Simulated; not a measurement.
System: SiC, space group F-43m (No. 216).

Starting cell:
```
Si C
1.0
     0.00000    2.17841    2.17841
     2.17841    0.00000    2.17841
     2.17841    2.17841    0.00000
Si C
1 1
Direct
  0.00000 0.00000 0.00000
  0.75000 0.75000 0.75000
```

Computed with an electronic-structure code: plane-wave density functional theory, PAW datasets, Gaussian smearing 0.05 eV: equation of state, the given zero-pressure cell scaled in volume with shape and atoms relaxed (as far as symmetry leaves them free). Level: PBEsol, no spin polarisation. The state reached is without moments.

```csv
setting,value
exact exchange fraction,0
fraction rule,fixed
exchange screening,0 1/Å
wave cutoff,420 eV
k mesh,10×10×10
```

V(given) is 10.34 Å³/atom.

What does the calculation give for the energy above the given cell against V/V(given)? The V/V(given) takes the values 0.96, 0.98, 1.00, 1.02, 1.04.

The energy above the given cell is 12.24 meV/atom at V/V(given) 0.96 and 10.77 meV/atom at 1.04; the lowest computed point is at V/V(given) 1.00 (0.00 meV/atom), and no other minimum shows among the points. The bulk modulus is 222 GPa. The bulk modulus pressure slope is 3.81. The gap on the k mesh is 1.24 eV.

```csv
V/V(given),energy above the given cell (meV/atom)
0.96,12.24
0.98,2.97
1.00,0.00
1.02,2.79
1.04,10.77
```

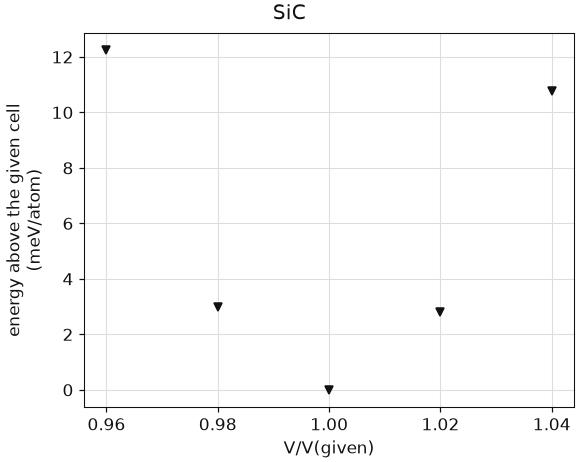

Timing: 5 of the runs behind this (PBEsol single point; inputs of 2 atoms) needed 0.45 to 0.46 s of wall time each (median 0.46 s), on 4 threads of Arm Neoverse V1. Launch command: `dft run input.yaml --threads 4 --pin off --max-ram 8192MiB --backend cpu --events-out ev --progress --plain --runs-dir out`. The hosts were shared, and the program was a development build.
